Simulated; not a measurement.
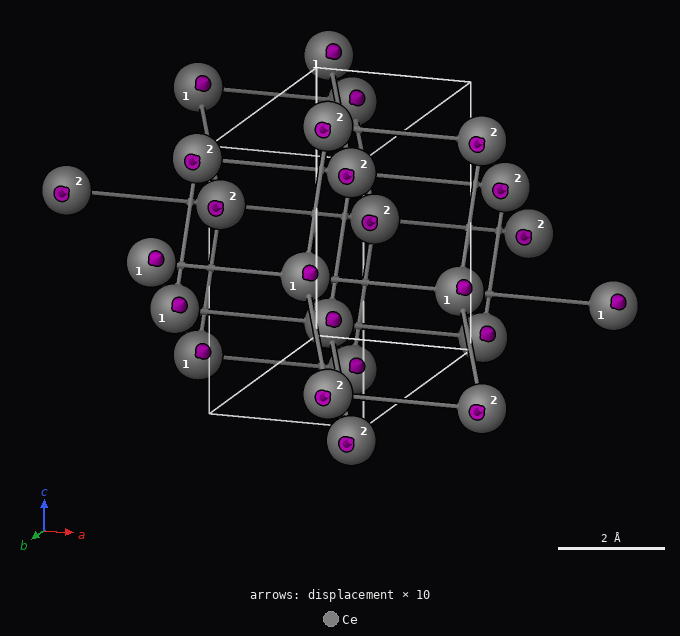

This is a relaxation of solid Ce (set up in Cmcm). The starting structure is drawn; purple arrows show the displacements (the part carried along by the change of the cell is left out), 10 times their true length.

A ball-and-stick model of the conventional cell (2 times the calculation's cell), seen from a free direction. Lengths and directions refer to the drawn axes.

The start goes back to a measured structure.

Level of theory: DFT, PAW plane waves, r2SCAN.

Input file:
```yaml
crystal:
  lattice:
    - [1.547, 3.0035, 0.0]
    - [1.547, -3.0035, 0.0]
    - [0.0, 0.0, -5.246]
  atoms:
    - { symbol: Ce, position: [0.105, 0.895, 0.75] }
    - { symbol: Ce, position: [0.895, 0.105, 0.25] }
kpoints:
  mp_grid: { grid: [8, 8, 5], shift: [0, 0, 0] }
magnetization:
  spin_polarized: false
scf:
  occupations: { method: fermi_dirac }
  lower_state_search: "off"
hamiltonian:
  pseudopotentials: { kind: paw }
  xc: r2scan
basis:
  ecutwfc: 500
  fft_grid_basis: typed
relax:
  max_steps: 40
  cell: { p_target: 5.0 }
output:
  forces: true
  stress: true
  eigenvalues: true
  bader: true
  populations: true
  elf: true
  write_potential: true
  volumetric_format: npy
  dos:
    e_range: [-12, 8]
    de: 0.05
    projected: { site_lists: { Ce: [Ce] } }
  write_density: true
checkpoint:
  read: saved_state
```

Launched with:
```bash
dft run input.yaml --threads 2 --pin off --max-ram 2560MiB --backend cpu --events-out ev --progress --plain --runs-dir out
```

What happened in the run?

Answer. The energy rises by 14.3 meV per atom in 6 accepted moves (7 points after the start). With the target pressure of 5 GPa, the enthalpy E + pV changes by −20.0 meV per atom. Largest force component: 0.27 eV/Å at the start, 0.00043 eV/Å at the end. The pressure goes from 2.00 to 4.99 GPa. At 1 point the geometry stayed and the basis and grid were re-selected for the new cell (energy shift of 0.3 meV per atom at most each time). The largest moves relative to the cell, 0.057 Å, are those of Ce1 and Ce2. Ce2 goes along +b. The drawn cell changes as follows: a 3.094 → 3.026 Å (−2.2 %), b 6.007 → 6.017 Å (+0.2 %), c 5.246 → 5.114 Å (−2.5 %); the volume changes by −4.5 %. Some distances before and after: Ce1–Ce2 2.911 → 2.804 Å, Ce1–Ce1 3.094 → 3.026 Å, Ce1–Ce1 (another image) 3.378 → 3.368 Å. Bond angles that change, for instance: Ce2–Ce1–Ce2 128.6° → 131.6°. The space group stays Cmcm (No. 63).

Limits of the set-up: 4f states are treated without a Hubbard U.

Cost: the run behind this (2 atoms in its input) took 50 s (wall time) on 2 threads of Arm Neoverse V2, with a peak memory of 0.5 GiB. The host was shared, so the time is rough. The program was a development build.
